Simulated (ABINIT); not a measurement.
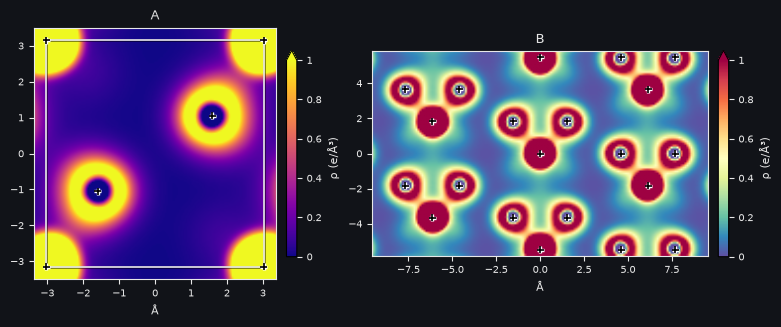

The valence charge density (pseudo) of 2 systems, each on a plane through atoms (crosses mark nuclei in the plane).

The calculation used Kohn-Sham DFT of a periodic cell, TB-mBJ, JTH PAW LDA v2.0 in ABINIT.

System 1: MoS₂, the (110) plane of the conventional cell. Space group R3m.

```xyz
9
Lattice="3.1600 0.0000 0.0000 -1.5800 2.7366 0.0000 0.0000 0.0000 18.4500" Properties=species:S:1:pos:R:3 pbc="T T T"
Mo    0.0000    0.0000    0.0000
Mo    1.5800    0.9122    6.1499
Mo    0.0000    1.8244   12.3001
S     0.0000    1.8244    1.5437
S     0.0000    0.0000    7.6937
S     1.5800    0.9122   13.8436
S     0.0000    0.0000    4.6125
S     1.5800    0.9122   10.7624
S     0.0000    1.8244   16.9126
```

System 2: HfS₂, the (110) plane of the conventional cell. Space group P-3m1; a cell that goes back to a database of computed crystals (as listed there, or changed since), not necessarily the ambient phase.

```
Hf S
1.0
     3.63966    0.00000    0.00000
    -1.81983    3.15204    0.00000
     0.00000    0.00000    6.05556
Hf S
1 2
Direct
  0.00000 0.00000 0.00000
  0.33333 0.66667 0.23605
  0.66667 0.33333 0.76395
```

### Match each panel to its system.

Panel A is system 2, HfS₂: the plane holds Hf and S. Hf–S (2.54 Å): the density is about 0.48 e/Å³ at the midpoint. Panel B is system 1, MoS₂: the plane holds Mo and S. Mo–S (2.39 Å): ρ at the midpoint is about 0.66 e/Å³.

Cost: of two timed runs behind this (TB-mBJ band structure; inputs of 3 atoms), the shorter took 9.1 min of wall time and the longer 25 min, on one thread of Arm Neoverse V2. Launch command: `abinit run.abi > log 2>&1`. The hosts were shared with other jobs, which can slow a run.
